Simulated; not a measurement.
Rb2PtC2: single-point calculation

- system: Rb2PtC2 (P-3m1, 5 atoms in the cell)
- method: DFT PBE, scalar-relativistic, plane waves, PAW, no spin polarisation

The structure derives from an entry of the Crystallography Open Database. Figures and captions count atoms from 1; the log counts them from 0 in places.

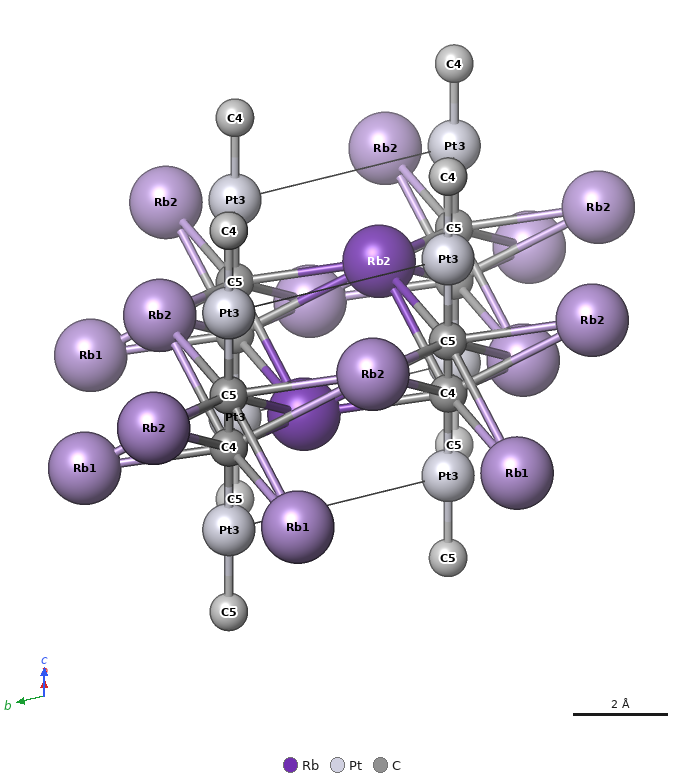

The input geometry (ball-and-stick view of the cell of the calculation, seen at an oblique angle; neighbours outside the cell are drawn fainter; atoms are numbered from 1 in the order of the input).

## Input
```yaml
crystal:
  lattice:
    - [5.3688006529, 0.0, 0.0]
    - [-2.6844003265, 4.6495177533, 0.0]
    - [0.0, 0.0, 5.2244994504]
  atoms:
    - { symbol: Rb, position: [0.3333333333, 0.6666666667, 0.2758] }
    - { symbol: Rb, position: [0.6666666667, 0.3333333333, 0.7242] }
    - { symbol: Pt, position: [0.0, 0.0, 0.0] }
    - { symbol: C, position: [0.0, 0.0, 0.3794] }
    - { symbol: C, position: [0.0, 0.0, 0.6206] }
basis:
  ecutwfc: 420
  ecutrho_ratio: 4
kpoints:
  mp_grid: { grid: [6, 6, 6] }
hamiltonian:
  xc: pbe
scf:
  occupations: { method: gaussian, width: 0.05 }
output:
  forces: true
  stress: true
  eigenvalues: true
```

Launch command:
```bash
dft run input.yaml --threads 8 --pin off --max-ram 15360MiB --backend cpu --events-out ev --progress --plain --runs-dir out
```

## Output
```
Engine: dft, aarch64-unknown-linux-gnu
Pseudopotentials: kind: paw
Pseudopotential: Rb, paw, valence charge 9, recommended cutoff 420 eV (normal), Rb.paw
Pseudopotential: Pt, paw, valence charge 18, recommended cutoff 420 eV (normal), Pt.paw
Pseudopotential: C, paw, valence charge 4, recommended cutoff 420 eV (normal), C.paw
Functional definition: PBE
  parameter kappa = 0.804
  parameter beta = 0.06672455060314922
  exchange = pbe_x(kappa = kappa, mu = beta*pi^2/3)
  correlation = pbe_c(beta = beta)
Crystal: 5 atoms, lattice volume = 130.416 Å³
Basis set: ecut = 420 eV, 2567 PW (Γ), exchange–correlation on 72×72×72 points (8 copies of the dense FFT grid, shifted against one another)
Bands: 27, of which v1, the nominal top of the filled ones, is band 22 counted from 1 (21 counted from 0)
Symmetry: 12 space group operations
Space group: P-3m1 (ITA 164), of the structure as read, at distance tolerance 5.1e-5 Å
k-points: 34 of 216
Non-local potential: Rb, projectors of the file, l = 0: 3, l = 1: 2, l = 2: 2
Non-local potential: Pt, projectors of the file, l = 0: 3, l = 1: 2, l = 2: 2, l = 3: 1
Non-local potential: C, projectors of the file, l = 0: 2, l = 1: 2, l = 2: 1
PAW form: soft (Blöchl's): semilocal exchange-correlation on the pseudo side does not see the compensation charge
PAW one-centre angular grid: Rb, 110 points (default); XC on 64 Gauss nodes
PAW one-centre angular grid: Pt, 590 points (default); XC on 64 Gauss nodes
PAW one-centre angular grid: C, 110 points (default); XC on 64 Gauss nodes
Initial density: superposition of atomic densities (neutral atoms: chi_scale 0, normalization atom), corrected by the library's trained network
Initial wavefunctions: pseudopotential atomic-orbital guess
Functional: x = pbe(κ = 0.804, μ = 0.2195149727645171), c = pbe(β = 0.06672455060314922)
SCF iter   1: F=—  HF=-19559.937132 eV  |F-HF|=—  |Δ(HF+E_count)|=         —  Δρ=1.67e-3  dr2=3.45e-3  ethr=1.77e-3  ⟨swp⟩=6.6  Hψ=4335  notcnv=0
preconditioner: auto → Resta (q_TF=auto, 2.276 Å⁻¹)  ε∞=4.1  [insulator: Δε(μ)=1.154 eV  Ē_g=10.378 eV  σ=0.050 eV  W_gap=1.00  n_scr=20 (ndim 8)  ℏωp=18.4 eV  f_vac=0.118  D(μ)=0.00/eV (n_scr^D=0)  ε∞_Penn≈4.1]
SCF iter   2: F=—  HF=-19559.939642 eV  |F-HF|=—  |Δ(HF+E_count)|=   2.51e-3  Δρ=8.04e-4  dr2=4.01e-4  ethr=7.84e-6  ⟨swp⟩=2.7  Hψ=1840  notcnv=0  defer=2
SCF iter   3: F=—  HF=-19559.940168 eV  |F-HF|=—  |Δ(HF+E_count)|=   5.26e-4  Δρ=3.74e-4  dr2=1.25e-4  ethr=9.11e-7  ⟨swp⟩=2.1  Hψ=1498  notcnv=0
automatic band count: iteration 3 solves 26 bands in place of 27: the levels show a gap, and the empty bands left out lie too high to hold charge; the band table lists the bands solved (type scf.n_extra_bands for more)
SCF iter   4: F=—  HF=-19559.940381 eV  |F-HF|=—  |Δ(HF+E_count)|=   2.12e-4  Δρ=8.04e-5  dr2=9.28e-6  ethr=2.84e-7  ⟨swp⟩=2.0  Hψ=1428  notcnv=0
SCF iter   5: F=—  HF=-19559.940326 eV  |F-HF|=—  |Δ(HF+E_count)|=   5.47e-5  Δρ=2.36e-5  dr2=8.61e-7  ethr=2.11e-8  ⟨swp⟩=2.0  Hψ=1226  notcnv=0
SCF iter   6: F=—  HF=-19559.940327 eV  |F-HF|=—  |Δ(HF+E_count)|=   1.49e-6  Δρ=8.30e-6  dr2=1.11e-7  ethr=1.96e-9  ⟨swp⟩=2.0  Hψ=1428  notcnv=0
SCF iter   7: F=-19559.940328 eV  HF=-19559.940328 eV  |F-HF|=1.86e-8  |Δ(HF+E_count)|=   1.56e-7  Δρ=2.54e-6  dr2=1.01e-8  ethr=2.27e-10  ⟨swp⟩=7.0  Hψ=4026  notcnv=0
SCF 1 converged in 7 iterations: F = -19559.940328 eV  dr2 = 1.01e-8
  greatest PAW one-centre occupation: 1.000 electrons in one spin orbital (limit 2), on the Pt atom at site 2 (counted from 0), in its partial waves of l = 0
```

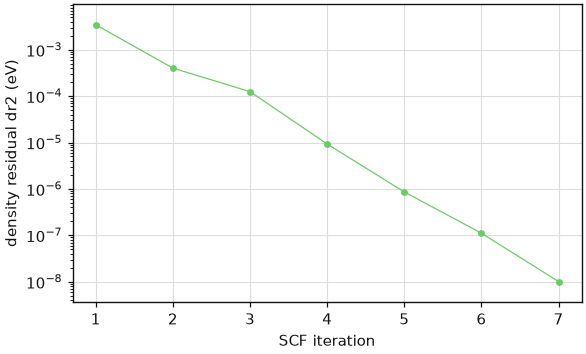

Convergence of the self-consistent field: density residual dr2 against the SCF iteration. The residual falls at every step.

```
SCF converged after 7 iterations
Free energy (F): -19559.940328 eV
Harris-Foulkes:  -19559.940328 eV  (|F-HF|=1.86e-8)
Internal energy: -19559.940328 eV  (E = F + TS)
E sigma→0 (E₀):  -19559.940328 eV
Fermi energy:    6.780410 eV
--- Per-component energies (eV) ---
  E_band       = -549.217925
  E_kinetic    = 1201.550014
  E_local      = -4605.456726  (includes V_loc(G=0)·N_el)
  E_nonlocal   = 601.465870
  E_hartree    = 1662.880848
  E_xc         = -619.423860
  E_vxc        = -695.826666  (∫ρ·V_xc dr)
  E_paw        = -14888.504043  (= ΣΔE_a)
  E_vpaw       = -376.715356  (= ΣTr[D̂ρ^β])
  E_aug_tail   = 0.000211  (compensation charges beyond the density's cutoff)
  E_ewald      = -2912.452642
  E_smearing   = -0.000000  (= −TS)
  E_closure    = 0.000000  (closes the sum)
  Σ components = -19559.940328   (vs F -19559.940328, Δ=0.00e0)
--- Forces (eV/Å), atoms counted from 1 ---
  atom   1  Rb    -0.00000000    -0.00000000     0.01007539
  atom   2  Rb     0.00000000     0.00000000    -0.01007539
  atom   3  Pt     0.00000000    -0.00000000     0.00000000
  atom   4  C     -0.00000000    -0.00000000    -0.91822848
  atom   5  C      0.00000000     0.00000000     0.91822848
  max |Σ_I F_I| component: 1.11e-16 eV/Å
--- Stress (GPa, compression-positive) ---
        1.054831      -0.000000       0.000000
        0.000000       1.054831       0.000000
        0.000000       0.000000       2.022678
  P = ⅓ Tr σ = 1.3774 GPa (13.774 kbar)
--- Band table (eV; the first three rows and the last of 34) ---
  k-point 0: bands = ["-90.8519", "-45.5023", "-44.9050", "-44.9050", "-20.9143", "-20.8352", "-7.4326", "-5.2490", "-5.1205", "-5.1205", "-4.8875", "-4.8720", "-4.8720", "-0.0825", "0.9585", "3.3619", "3.3619", "3.7651", "3.7651", "3.9903", "4.8169", "4.8169", "9.6191", "9.6964", "10.9000", "10.9000"]
  k-point 1: bands = ["-90.8519", "-45.5023", "-44.9049", "-44.9049", "-20.9100", "-20.8392", "-7.3867", "-5.2341", "-5.1050", "-5.1050", "-4.9214", "-4.8866", "-4.8866", "-0.8814", "1.9079", "2.8370", "2.8370", "4.0533", "4.5077", "4.5077", "4.8170", "4.8170", "9.5298", "9.8982", "9.8982", "10.1094"]
  k-point 2: bands = ["-90.8519", "-45.5023", "-44.9049", "-44.9049", "-20.8993", "-20.8491", "-7.2893", "-5.1865", "-5.0651", "-5.0651", "-5.0056", "-4.9250", "-4.9250", "-1.6940", "2.4123", "2.4123", "3.0687", "4.1751", "4.8057", "4.8057", "5.5358", "5.5358", "8.7466", "8.7466", "9.5967", "10.8652"]
  k-point 33: bands = ["-90.8519", "-45.5023", "-44.9050", "-44.9050", "-20.8720", "-20.8720", "-7.3220", "-5.3106", "-5.3106", "-5.0219", "-4.9144", "-4.8347", "-4.8347", "-1.8530", "2.2946", "2.2946", "3.7585", "4.6229", "4.8078", "4.8078", "6.1426", "6.1426", "7.8570", "7.8570", "10.6815", "10.6815"]
```

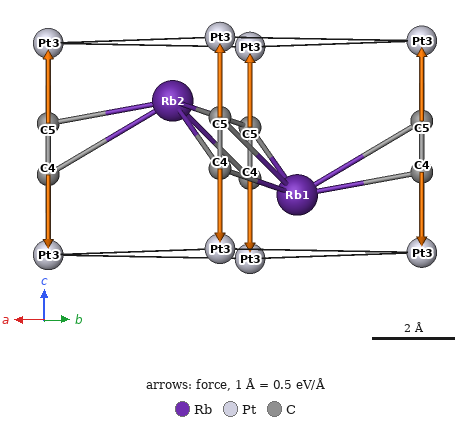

Forces on the atoms as orange arrows (ball-and-stick view of the cell of the calculation, seen at an oblique angle; atoms are numbered from 1 in the order of the input); the smallest are left out. The largest act on C4, C5 (0.92 eV/Å). The geometry is not a stationary point of this energy.

## Summary

```tsv
quantity	value
outcome	converged
space group (tolerance 0.01 Å)	P-3m1 (164)
electrons treated	44
free energy	−19559.9403 eV
Fermi energy	6.780 eV
gap on the k-point mesh	1.18 eV
pressure	1.38 GPa
largest force (length of the vector)	0.918 eV/Å
hardware	8 threads of Arm Neoverse V2, 24 GiB of memory available, shared host
wall time	1.3 s (CPU time 5.6 s)
peak memory	0.55 GiB
```

## Remarks

Spin–orbit coupling is left out, which matters for Pt.
